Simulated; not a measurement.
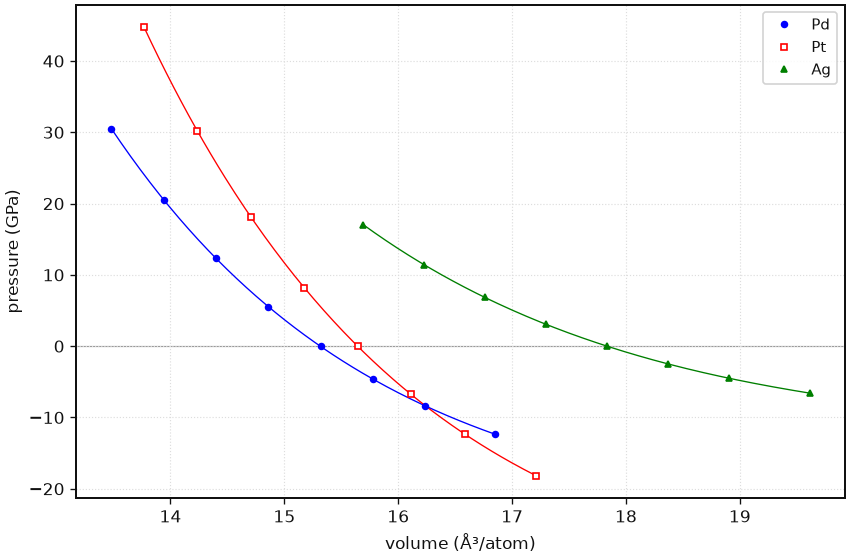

Calculation: third-order Birch-Murnaghan fit to density functional energies at scaled volumes of the given relaxed cell, shape and atoms relaxed at each volume (as far as symmetry leaves them free); energies count from the fitted minimum; plane waves with PAW datasets, Γ-centred k mesh. Level: PBE, no spin polarisation.

wave cutoff 420 eV; k mesh 18×18×18; occupations Gaussian; smearing width 0.1 eV.

Pressure against volume, with one curve for each element, for Ag, Pd and Pt (all in space group Fm-3m (No. 225)).

The fitted equilibrium volumes, smallest first, are Pd 15.31, Pt 15.64, Ag 17.83 Å³/atom. The fitted bulk moduli, smallest first, are Ag 92, Pd 169, Pt 248 GPa. For Pd, the pressure falls from 30.53 GPa at volume 13.480 Å³/atom to −12.35 GPa at 16.850 Å³/atom, and changes sign near 15.32 Å³/atom. For Pt, the pressure falls from 44.77 GPa at volume 13.767 Å³/atom to −18.15 GPa at 17.208 Å³/atom, and changes sign near 15.64 Å³/atom. For Ag, the pressure falls from 17.05 GPa at volume 15.692 Å³/atom to −6.59 GPa at 19.615 Å³/atom, and changes sign near 17.83 Å³/atom.

Input of one of the runs behind the figure:
```
crystal:
  lattice:
    - [0.0, 1.9836410161, 1.9836410161]
    - [1.9836410161, 0.0, 1.9836410161]
    - [1.9836410161, 1.9836410161, 0.0]
  atoms:
    - { symbol: Pt, position: [0.0, 0.0, 0.0] }
basis:
  ecutwfc: 420
kpoints:
  mp_grid: { grid: [18, 18, 18] }
hamiltonian:
  xc: pbe
scf:
  occupations: { method: gaussian, width: 0.1 }
output:
  forces: true
  stress: true
  eigenvalues: true
  write_density: true
  write_potential: true
  elf: true
  volumetric_format: npy
relax:
  adjacent_minimum: "off"
  f_tol: 0.005
  max_steps: 80
  cell: { stress_tol: 0.05 }
```

Launched with:
```bash
dft run input.yaml --threads 1 --pin off --max-ram 2560MiB --backend cpu --events-out ev --progress --plain --runs-dir out
```

Wall-clock times, where recorded: PBE single point (21 runs), 1.1 to 3.1 s each; PBE cell relaxation (3 runs), 6.7 to 13 s each. They ran on one thread of various Arm Neoverse and Intel Xeon processors. This isn't a like-for-like benchmark. The hosts were shared, and the program was a development build.
